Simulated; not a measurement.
**CsFeS2: magnetic orders on one cell**

Which pattern of moments lies lowest in CsFeS2 with PBE+U? It is held at the cell as deposited in COD.

Method: DFT, PBE+U, plane waves, PAW.

**1. The structure to begin with**

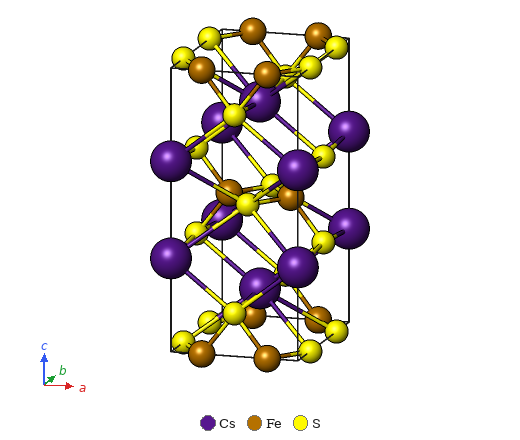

The starting structure, seen slightly off an axis (caesium purple, iron orange, sulfur yellow). Atoms on the faces are drawn again on the opposite ones. The cell drawn here is the conventional one.

Structure file:

```cif
data_structure
_symmetry_space_group_name_H-M 'Immm'
_symmetry_Int_Tables_number 71
_cell_length_a 5.4200
_cell_length_b 7.1300
_cell_length_c 11.9200
_cell_angle_alpha 90.000
_cell_angle_beta 90.000
_cell_angle_gamma 90.000
_cell_volume 460.64
loop_
_atom_site_label
_atom_site_type_symbol
_atom_site_symmetry_multiplicity
_atom_site_Wyckoff_symbol
_atom_site_fract_x
_atom_site_fract_y
_atom_site_fract_z
_atom_site_occupancy
Cs1 Cs 4 i 0.50000 0.50000 0.82900 1
Fe1 Fe 4 e 0.75800 0.00000 0.00000 1
S1 S 4 g 0.00000 0.75600 0.00000 1
S2 S 4 j 0.00000 0.50000 0.65100 1
```

**2. Start: parallel**

input.yaml reads:

```yaml
crystal:
  lattice:
    - [-2.71, 3.565, 5.96]
    - [2.71, -3.565, 5.96]
    - [2.71, 3.565, -5.96]
  atoms:
    - { symbol: Cs, position: [0.329, 0.329, 0.0] }
    - { symbol: Cs, position: [0.671, 0.671, 0.0] }
    - { symbol: Fe, position: [0.0, 0.758, 0.758], spin: 4.0 }
    - { symbol: Fe, position: [0.0, 0.242, 0.242], spin: 4.0 }
    - { symbol: S, position: [0.756, 0.0, 0.756] }
    - { symbol: S, position: [0.244, 0.0, 0.244] }
    - { symbol: S, position: [0.151, 0.651, 0.5] }
    - { symbol: S, position: [0.849, 0.349, 0.5] }
  symmetry: { tolerance: 0.0003 }
hamiltonian:
  xc: pbe
  pseudopotentials: { kind: paw }
  hubbard: { sites: [{ species: Fe, l: d, u_eff: 4.0 }] }
basis:
  ecutwfc: 420
magnetization:
  spin_polarized: true
scf:
  occupations: { method: fermi_dirac, width: 0.05 }
kpoints:
  mp_grid: { grid: [5, 5, 5], shift: [0, 0, 0] }
output:
  forces: true
  stress: true
  eigenvalues: true
```

The run is started by

```sh
$ dft run input.yaml --threads 2 --pin off --max-ram 5120MiB --backend cpu --events-out ev --progress --plain --runs-dir out
```

Output, shortened:

```text
Cs: projections on atomic orbitals take those of the free atom [Kr 4d10] 5s2 5p6 6s1, of charge +0.00 (hamiltonian.pseudopotentials.projection_atoms); the dataset's partial waves leave at most 8.5e-6 of an orbital's norm unspanned inside its sphere
Fe: projections on atomic orbitals take those of the free atom [Ne] 3s2 3p6 3d6 4s2, of charge +0.00 (hamiltonian.pseudopotentials.projection_atoms); the dataset's partial waves leave at most 1.1e-6 of an orbital's norm unspanned inside its sphere
S: projections on atomic orbitals take those of the free atom [Ne] 3s2 3p4, of charge +0.00 (hamiltonian.pseudopotentials.projection_atoms); the dataset's partial waves leave at most 1.6e-7 of an orbital's norm unspanned inside its sphere
[...]
Pseudopotentials: kind: paw
Pseudopotential: Cs, paw, valence charge 9, recommended cutoff 420 eV (normal), Cs.paw
Pseudopotential: Fe, paw, valence charge 16, recommended cutoff 420 eV (normal), Fe.paw
Pseudopotential: S, paw, valence charge 6, recommended cutoff 420 eV (normal), S.paw
Functional definition: PBE
[...]
Crystal: 8 atoms, lattice volume = 230.322 Å³
Basis set: ecut = 420 eV, 4485 PW (Γ), exchange–correlation on 100×100×100 points (8 copies of the dense FFT grid, shifted against one another)
Bands: 50, of which v1, the nominal top of the filled ones, is band 37 counted from 1 (36 counted from 0)
Symmetry: 8 space group operations
Space group: Immm (ITA 71), of the structure as read, at distance tolerance 1.8e-3 Å
[...]
SCF iter   3: F=-23912.188454 eV  HF=-23912.188454 eV  |F-HF|=4.39e-9  |Δ(HF+E_count)|=   2.02e-8  Δρ=1.51e-6 (↑6.99e-7 ↓1.51e-6)  dr2=3.55e-9  dr2_m=1.24e-9  M=8.000 μB ∫|m|=8.219 μB  ethr=8.74e-12  ⟨swp⟩=1.1  Hψ=11030  notcnv=0
[...]
WARN: an SCF from antiferromagnetic starting moments (0.00, 0.00, -4.00, 4.00, 0.00, 0.00, 0.00, 0.00 Bohr magnetons, atom by atom) was not made, by what the run has read of turns of its moments that order reads lower: the deck asks for what bars it, or types moments that do [...]
SCF converged after 3 iterations
Magnetization: 8.0000 μB (41.0000 up, 33.0000 down)
Absolute magnetization: 8.2194 μB (∫|ρ↑−ρ↓|, with the PAW one-centre terms)
Spin contamination: 0.2457 ħ² per cell (⟨S²⟩ above its minimum at these occupations)
[...]
Free energy (F): -23912.188454 eV
[...]
E sigma→0 (E₀):  -23912.173597 eV
Entropy (-TS):   -0.029714 eV (-3.714 meV/atom)
Fermi energy:    5.362882 eV
[...]
--- Forces (eV/Å), atoms counted from 1 ---
  atom   1  Cs     0.00000000     0.00000000     0.02066710
  atom   2  Cs     0.00000000     0.00000000    -0.02066710
  atom   3  Fe    -0.27722315    -0.00010158     0.00000000
  atom   4  Fe     0.27722315     0.00010158     0.00000000
  atom   5  S     -0.00004725    -1.63960957     0.00000000
  atom   6  S      0.00004725     1.63960957     0.00000000
  atom   7  S      0.00000000     0.00000000     0.39017886
  atom   8  S      0.00000000     0.00000000    -0.39017886
[...]
--- Stress (GPa, compression-positive) ---
        5.529427       0.000077       0.000000
        0.000020       4.343110       0.000000
        0.000000       0.000000       2.484545
  P = ⅓ Tr σ = 4.1190 GPa (41.190 kbar)
--- Band table (eV; the first three rows and the last of 78) ---
[...]
Occupation matrices written to <dir>
```

Wall time 4 min (2 threads of Intel Xeon 6975P-C (Granite Rapids), shared host); peak memory 2.2 GiB.

**3. Start: signs +−**

input.yaml, as its differences from that of step 2:

```diff
@@ -9,3 +9,3 @@
     - { symbol: Fe, position: [0.0, 0.758, 0.758], spin: 4.0 }
-    - { symbol: Fe, position: [0.0, 0.242, 0.242], spin: 4.0 }
+    - { symbol: Fe, position: [0.0, 0.242, 0.242], spin: -4.0 }
     - { symbol: S, position: [0.756, 0.0, 0.756] }
```

The run is started by

```sh
$ dft run input.yaml --threads 2 --pin off --max-ram 5120MiB --backend cpu --events-out ev --progress --plain --runs-dir out
```

Output, shortened:

```text
Cs: projections on atomic orbitals take those of the free atom [Kr 4d10] 5s2 5p6 6s1, of charge +0.00 (hamiltonian.pseudopotentials.projection_atoms); the dataset's partial waves leave at most 8.5e-6 of an orbital's norm unspanned inside its sphere
Fe: projections on atomic orbitals take those of the free atom [Ne] 3s2 3p6 3d6 4s2, of charge +0.00 (hamiltonian.pseudopotentials.projection_atoms); the dataset's partial waves leave at most 1.1e-6 of an orbital's norm unspanned inside its sphere
S: projections on atomic orbitals take those of the free atom [Ne] 3s2 3p4, of charge +0.00 (hamiltonian.pseudopotentials.projection_atoms); the dataset's partial waves leave at most 1.6e-7 of an orbital's norm unspanned inside its sphere
[...]
[... 2 set-up lines as earlier in the session ...]
[...]
Free energy (F): -23913.078807 eV
[...]
E sigma→0 (E₀):  -23913.078807 eV
Entropy (-TS):   -0.000000 eV (-0.000 meV/atom)
Fermi energy:    5.868851 eV
[...]
--- Forces (eV/Å), atoms counted from 1 ---
  atom   1  Cs     0.00000118     0.00000000    -0.00046156
  atom   2  Cs     0.00000118     0.00000000     0.00046156
  atom   3  Fe    -1.16305540     0.00000000     0.00000000
  atom   4  Fe     1.16305482     0.00000000     0.00000000
  atom   5  S     -0.00000184    -1.17961484     0.00000000
  atom   6  S     -0.00000184     1.17961484     0.00000000
  atom   7  S      0.00000042     0.00000000    -0.05751885
  atom   8  S      0.00000042     0.00000000     0.05751885
[...]
--- Stress (GPa, compression-positive) ---
        4.152912       0.000000       0.000000
        0.000000       3.723426       0.000000
        0.000000       0.000000       1.193960
  P = ⅓ Tr σ = 3.0234 GPa (30.234 kbar)
--- Band table (eV; the first three rows and the last of 54) ---
[...]
Occupation matrices written to <dir>
```

It took 31 s on 2 threads of Intel Xeon 6975P-C (Granite Rapids), shared host; peak memory 0.95 GiB.

**4. Start: no spin**

input.yaml, as its differences from that of step 3:

```diff
@@ -8,4 +8,4 @@
     - { symbol: Cs, position: [0.671, 0.671, 0.0] }
-    - { symbol: Fe, position: [0.0, 0.758, 0.758], spin: 4.0 }
-    - { symbol: Fe, position: [0.0, 0.242, 0.242], spin: -4.0 }
+    - { symbol: Fe, position: [0.0, 0.758, 0.758] }
+    - { symbol: Fe, position: [0.0, 0.242, 0.242] }
     - { symbol: S, position: [0.756, 0.0, 0.756] }
@@ -22,3 +22,3 @@
 magnetization:
-  spin_polarized: true
+  spin_polarized: false
 scf:
```

The run is started by

```sh
$ dft run input.yaml --threads 2 --pin off --max-ram 5120MiB --backend cpu --events-out ev --progress --plain --runs-dir out
```

Output, shortened:

```text
Cs: projections on atomic orbitals take those of the free atom [Kr 4d10] 5s2 5p6 6s1, of charge +0.00 (hamiltonian.pseudopotentials.projection_atoms); the dataset's partial waves leave at most 8.5e-6 of an orbital's norm unspanned inside its sphere
Fe: projections on atomic orbitals take those of the free atom [Ne] 3s2 3p6 3d6 4s2, of charge +0.00 (hamiltonian.pseudopotentials.projection_atoms); the dataset's partial waves leave at most 1.1e-6 of an orbital's norm unspanned inside its sphere
S: projections on atomic orbitals take those of the free atom [Ne] 3s2 3p4, of charge +0.00 (hamiltonian.pseudopotentials.projection_atoms); the dataset's partial waves leave at most 1.6e-7 of an orbital's norm unspanned inside its sphere
[...]
[... 2 set-up lines as earlier in the session ...]
[...]
SCF converged after 19 iterations
Free energy (F): -23908.765098 eV
[...]
E sigma→0 (E₀):  -23908.745884 eV
Entropy (-TS):   -0.038428 eV (-4.803 meV/atom)
Fermi energy:    5.554094 eV
[...]
--- Forces (eV/Å), atoms counted from 1 ---
  atom   1  Cs     0.00000000     0.00000000     0.02957318
  atom   2  Cs     0.00000000     0.00000000    -0.02957318
  atom   3  Fe    -0.13450136     0.00000000     0.00000000
  atom   4  Fe     0.13450136     0.00000000     0.00000000
  atom   5  S      0.00000000     0.43547810     0.00000000
  atom   6  S      0.00000000    -0.43547810     0.00000000
  atom   7  S      0.00000000     0.00000000    -1.66457231
  atom   8  S      0.00000000     0.00000000     1.66457231
[...]
--- Stress (GPa, compression-positive) ---
       -2.054073       0.000000       0.000000
        0.000000      -0.594379       0.000000
        0.000000       0.000000      -2.859803
  P = ⅓ Tr σ = -1.8361 GPa (-18.361 kbar)
--- Band table (eV; the first three rows and the last of 27) ---
[...]
Occupation matrices written to <dir>
```

It took 10 s on 2 threads of Intel Xeon 6975P-C (Granite Rapids), shared host; peak memory 0.84 GiB.

**5. The orders side by side**

Signs and moments follow the atoms Fe3, Fe4; moments are those inside the atoms' spheres.

| start | moments at the end (μB) | net moment (μB/cell) | above the lowest (meV/atom) | gap on the mesh (eV) | pressure (GPa) |
| --- | --- | --- | --- | --- | --- |
| parallel | +3.23, +3.23 | 8.00 | 113.2 | 0.00 | 4.1 |
| signs +− | +3.32, -3.32 | 0.00 | 0.0 | 1.51 | 3.0 |
| no spin | none | 0.00 | 541.6 | 0.00 | -1.8 |

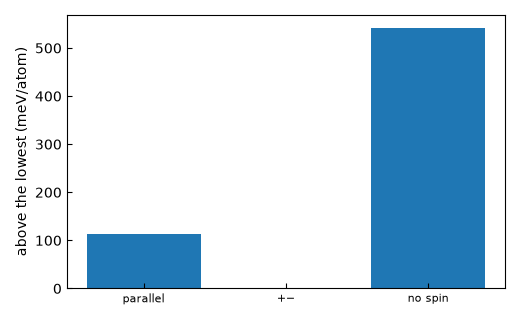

Energy of each end state above the lowest.

What this shows: The lowest end, reached from «signs +−», has moments +3.32, -3.32 μB; the next state with moments, from «parallel», lies 113.2 meV/atom higher. Letting moments form gains 542 meV/atom against the run without spin. A gap opens in «signs +−» alone. The lowest state stands under 3.0 GPa at this fixed cell, so relaxing could change the energy differences. Forces reach 1.2 eV/Å, as the atoms aren't relaxed. Only collinear patterns that fit this cell were tried.
